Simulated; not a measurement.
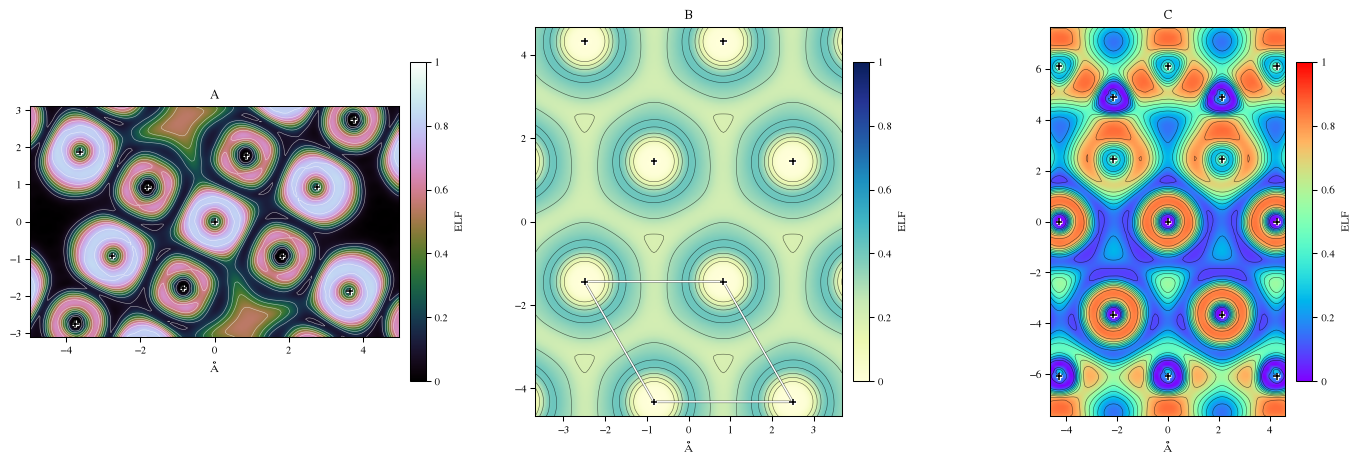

The ELF of 3 systems, each on a plane through atoms (crosses mark nuclei in the plane).

The calculation used an electronic-structure code, DFT PBEsol, scalar-relativistic, plane waves, PAW.

System 1: LaAlSi, the (100) plane of the conventional cell. Space group I4₁md; a structure from a database of computed crystals, not necessarily the ambient phase.

```yaml
crystal:
  lattice:
    - [4.27187, 0.00000, 0.00000]
    - [0.00000, 4.27187, 0.00000]
    - [0.00000, 0.00000, 14.61779]
  atoms:
    - { symbol: La, position: [0.50000, 0.00000, 0.12479] }
    - { symbol: La, position: [0.00000, 0.50000, 0.62479] }
    - { symbol: La, position: [0.00000, 0.00000, 0.37479] }
    - { symbol: La, position: [0.50000, 0.50000, 0.87479] }
    - { symbol: Al, position: [0.50000, 0.50000, 0.45836] }
    - { symbol: Al, position: [0.00000, 0.00000, 0.95836] }
    - { symbol: Al, position: [0.00000, 0.50000, 0.20836] }
    - { symbol: Al, position: [0.50000, 0.00000, 0.70836] }
    - { symbol: Si, position: [0.00000, 0.50000, 0.04184] }
    - { symbol: Si, position: [0.50000, 0.00000, 0.54184] }
    - { symbol: Si, position: [0.50000, 0.50000, 0.29184] }
    - { symbol: Si, position: [0.00000, 0.00000, 0.79184] }
```

System 2: Pb, the (001) plane of the conventional cell. Space group P6₃/mmc; changed on purpose from its base cell (volume × 0.88, shape and atoms relaxed); computed pressure about 8 GPa in this cell.

```
CELL_PARAMETERS angstrom
3.32504 0.00000 0.00000
-1.66252 2.87957 0.00000
0.00000 0.00000 5.49582
ATOMIC_POSITIONS crystal
Pb 0.33333 0.66667 0.25000
Pb 0.66667 0.33333 0.75000
```

System 3: TiO, the (010) plane of the conventional cell. Space group C2/m; computed without spin polarisation.

```
Ti O
1.0
     9.20784    0.00000    0.01700
     0.00000    4.12293    0.00000
    -1.72842    0.00000    5.49421
Ti O
10 10
Direct
  0.00000 0.00000 0.50000
  0.50000 0.50000 0.50000
  0.33530 0.00000 0.16986
  0.83530 0.50000 0.16986
  0.16470 0.50000 0.83014
  0.66470 0.00000 0.83014
  0.34799 0.00000 0.67594
  0.84799 0.50000 0.67594
  0.15201 0.50000 0.32406
  0.65201 0.00000 0.32406
  0.16934 0.00000 0.34170
  0.66934 0.50000 0.34170
  0.33066 0.50000 0.65830
  0.83066 0.00000 0.65830
  0.16960 0.00000 0.83196
  0.66960 0.50000 0.83196
  0.33040 0.50000 0.16804
  0.83040 0.00000 0.16804
  0.00000 0.50000 0.00000
  0.50000 0.00000 0.00000
```

> Which map belongs to which system?

Panel A is system 3, TiO: the plane holds Ti and O. Ti–O (1.97 Å): the ELF peaks at about 0.80 in the valence shell of O, 0.6 Å from its nucleus, and is about 0.15 at the midpoint: no shared electron pair shows on this line. Panel B is system 2, Pb: the plane holds Pb. Pb–Pb (3.33 Å): the ELF is about 0.25 at the midpoint: no shared electron pair shows on this line. Panel C is system 1, LaAlSi: the plane holds La, Al and Si. Al–Si (2.46 Å): the ELF peaks at about 0.85 between the atoms.

Wall time of the runs: PBEsol fixed-volume relaxation (2 atoms), 31 s on one thread of Intel Xeon at 2.5 GHz (Skylake/Cascade Lake); PBEsol cell relaxation (6 atoms), 2 min on 4 threads of Arm Neoverse V1; PBEsol single point (10 atoms), 4.8 min on 4 threads of Intel Xeon at 2.5 GHz (Skylake/Cascade Lake). Launch command of the longest: `dft run input.yaml --threads 4 --pin off --max-ram 10240MiB --backend cpu --events-out ev --progress --plain --runs-dir out`. Each time covers all that its run computed. The hosts were shared with other jobs. The program was a development build.
